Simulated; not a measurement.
```
Ga P
1.0
     3.65122    0.00000    0.00000
    -1.82561    3.16205    0.00000
     0.00000    0.00000   19.32519
Ga P
6 6
Direct
  0.33333 0.66667 0.10265
  0.00000 0.00000 0.43598
  0.66667 0.33333 0.76931
  0.33333 0.66667 0.23069
  0.00000 0.00000 0.56402
  0.66667 0.33333 0.89735
  0.00000 0.00000 0.05804
  0.66667 0.33333 0.39137
  0.33333 0.66667 0.72470
  0.66667 0.33333 0.27530
  0.33333 0.66667 0.60863
  0.00000 0.00000 0.94196
```

Space group R-3m; a cell that goes back to a database of computed crystals (as listed there, or changed since), not necessarily the ambient phase; not relaxed (largest force 0.7 eV/Å); computed pressure about 5 GPa in this cell; PAW files of the earlier set (soft_1).

Level of theory: DFT LDA, scalar-relativistic, plane waves, PAW.

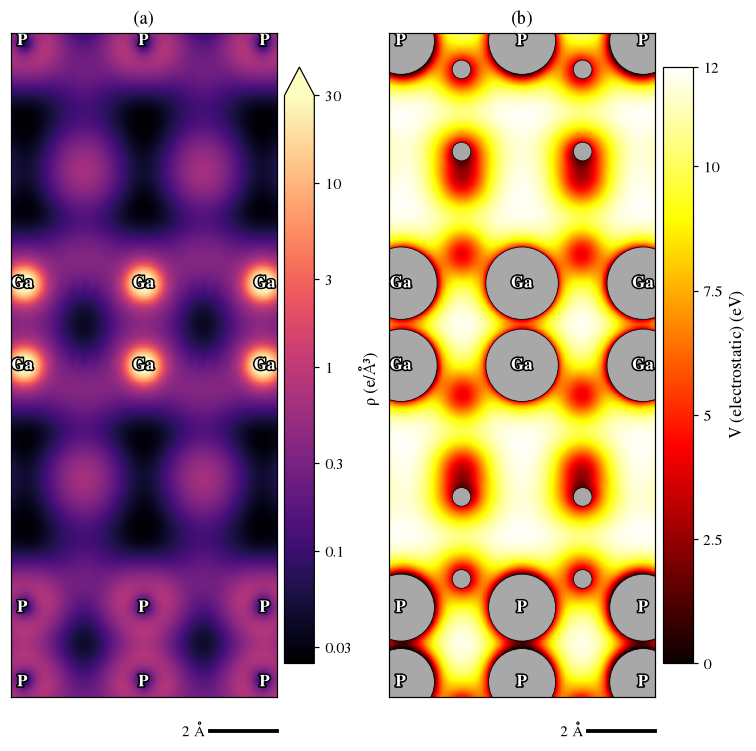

GaP. (a) valence charge density (pseudo); (b) electrostatic potential energy of an electron on the (100) plane of the conventional cell. Grey discs cover the atomic cores in the potential map.

In a PAW calculation such maps are meaningful between the atoms, not at the nuclei.

What does the map show?

- The section cuts through Ga and P sites.
- P–P (2.24 Å): ρ is about 0.71 e/Å³ halfway.
- Ga–Ga (2.47 Å): ρ at the midpoint is about 0.41 e/Å³.
- Between the atoms the lowest density in this plane is 0.02 e/Å³.
- Outside the cores the potential energy rises away from the atoms and is highest about 2.2 Å from the nearest atoms; its zero is arbitrary.

Does the calculation give a band gap?

It is gapped, with a Kohn–Sham gap of 0.43 eV at the computed k-points (the band edges may lie off the mesh, which would make the gap smaller).

The LDA single point behind this (4 atoms in its input) needed 9.2 s of wall time on one thread of Intel Xeon Platinum 8259CL (Skylake/Cascade Lake), with a peak memory of 0.44 GiB. Command: `dft run input.yaml --threads 1 --pin off --max-ram 2048MiB --backend cpu --events-out ev --progress --plain --runs-dir out`. The host was shared with other jobs. The program was a development build.
